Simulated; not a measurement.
Al₃Cu

The calculation's input:

```
crystal:
  lattice:
    - [2.7796830098, 0.0, 0.072966679]
    - [0.0, 2.7796830098, 0.0]
    - [0.1995776243, 0.0, 7.6029571177]
  atoms:
    - { symbol: Al, position: [0.0, 0.0, 0.5] }
    - { symbol: Al, position: [0.5, 0.5, 0.2206884206] }
    - { symbol: Al, position: [0.5, 0.5, 0.7793115794] }
    - { symbol: Cu, position: [0.0, 0.0, 0.0] }
basis:
  ecutwfc: 420
kpoints:
  mp_grid: { grid: [18, 18, 6] }
hamiltonian:
  xc: pbesol
scf:
  occupations: { method: gaussian, width: 0.15 }
output:
  forces: true
  stress: true
  eigenvalues: true
  write_density: true
  write_potential: true
  elf: true
  volumetric_format: npy
```

Command:

```sh
dft run input.yaml --threads 1 --pin off --max-ram 2560MiB --backend cpu --events-out ev --progress --plain --runs-dir out
```

Below, planes, directions and counts refer to the conventional cell (a = 2.78 Å, b = 2.78 Å, c = 7.61 Å, α = 90.00°, β = 93.01°, γ = 90.00°).

Space group P2/m; a structure from a database of computed crystals, not necessarily the ambient phase; changed on purpose from its base cell (strain +0.0525 x Voigt [0, 0, 0, 0, 1, 0], atoms carried along); computed without spin polarisation.

Computed with DFT PBEsol, scalar-relativistic, plane waves, PAW.

Core electrons are frozen (PAW), and the valence fields are smoothed inside the atomic spheres.

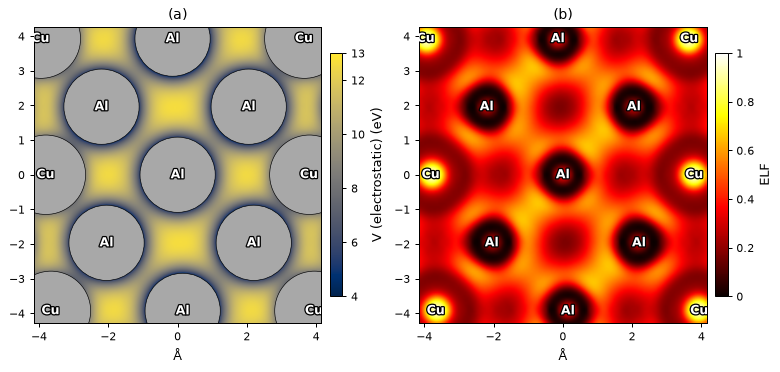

Figure 1. (a) electrostatic potential (local pseudopotential plus Hartree) felt by an electron; (b) electron localisation function on the (11̄0) plane of the conventional cell. Grey discs cover the atomic cores in the potential map.

### What does the map show?

The plane passes through Al and Cu nuclei. Al–Cu (2.54 Å): the ELF is about 0.45 at the midpoint. Al–Cu (2.63 Å): the ELF is about 0.45 at the midpoint. Al–Al (2.84 Å): the ELF peaks at about 0.65 between the atoms. The features right at Cu lie inside the PAW spheres, where the map follows smoothed inner orbitals and isn't to be read closely. Outside the cores the potential energy rises away from the atoms and is highest about 2.0 Å from the nearest atoms; its zero is arbitrary.

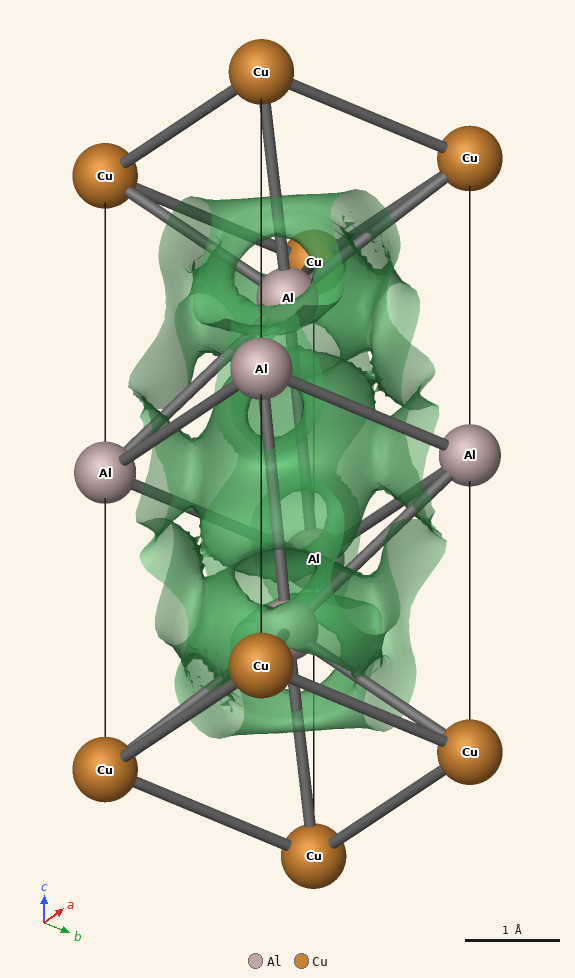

Figure 2. Isosurface of the electron localisation function at 0.55 (green), seen at an oblique angle. Only the valence region is drawn (cores and ρ < 0.01 e/Å³ removed). Sticks mark near contacts.

### Describe the localisation domains.

The ELF exceeds this value in sheets that run through the cell in two directions, counted in one cell of 4 atoms. Regions shared between cells count once.


 Al–Al (2.78 Å): the ELF peaks at about 0.65 between the atoms.

### Does the calculation give a band gap?

It has no gap at the Fermi level at this level of theory.

Run time: the PBEsol single point behind this (4 atoms in its input) needed 90 s (wall time) on one thread of Arm Neoverse N1, with a peak memory of 0.67 GiB. The host was shared, so the time is rough. The program was a development build.
